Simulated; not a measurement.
Take the following structure.

```yaml
crystal:
  lattice:
    - [3.66037, 0.00000, 0.00000]
    - [-1.83019, 3.16998, 0.00000]
    - [0.00000, 0.00000, 5.30208]
  atoms:
    - { symbol: Al, position: [0.33333, 0.66667, 0.18993] }
    - { symbol: Al, position: [0.66667, 0.33333, 0.81007] }
    - { symbol: Ni, position: [0.33333, 0.66667, 0.68533] }
    - { symbol: Ni, position: [0.66667, 0.33333, 0.31467] }
    - { symbol: Ni, position: [0.00000, 0.00000, 0.50000] }
    - { symbol: Ni, position: [0.00000, 0.00000, 0.00000] }
```

Q: What does this file describe?

A: It has the composition AlNi2. The structure has P-3m1 (No. 164) symmetry and a primitive hexagonal lattice. Counting shared atoms by their share gives 2 Al, 4 Ni, or 6 atoms. With all contacts inside bonding distance counted, the coordination numbers are Al 6 and Ni 6. Some metal-metal contacts may not be counted.

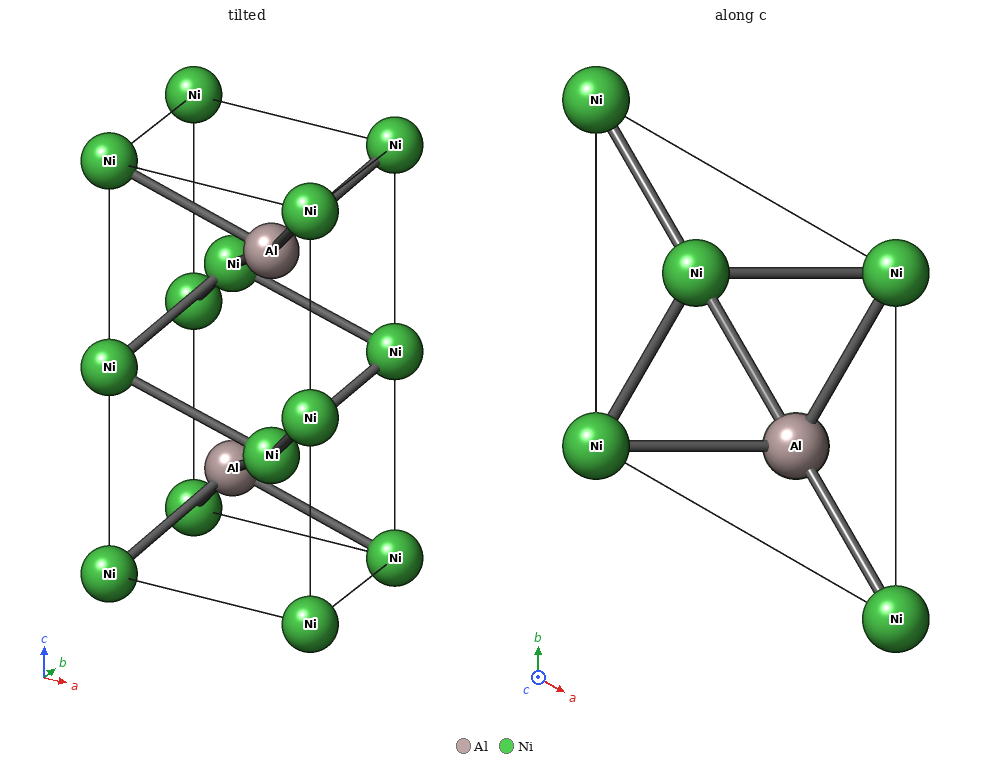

An orthographic ball-and-stick view of the structure, slightly off an axis and along the c axis. The frame is the conventional unit cell; atoms at its boundary are shown with their periodic copies.

The structure was taken from a structure listed in the Materials Project. The cell was then strained or its atoms displaced on purpose. The program was used for an electronic-structure calculation on it.

At this level of theory the run's own cell isn't at rest (compressed, at 27 GPa), so its distances can differ from those at equilibrium, the more so the softer the solid.

The r2SCAN single point behind this (6 atoms in its input) took 34 s of wall time on 2 threads of Arm Neoverse V2, with a peak memory of 0.75 GiB. The command was `dft run input.yaml --threads 2 --pin off --max-ram 5120MiB --backend cpu --events-out ev --progress --plain --runs-dir out`. The host was shared, and the program was a development build.
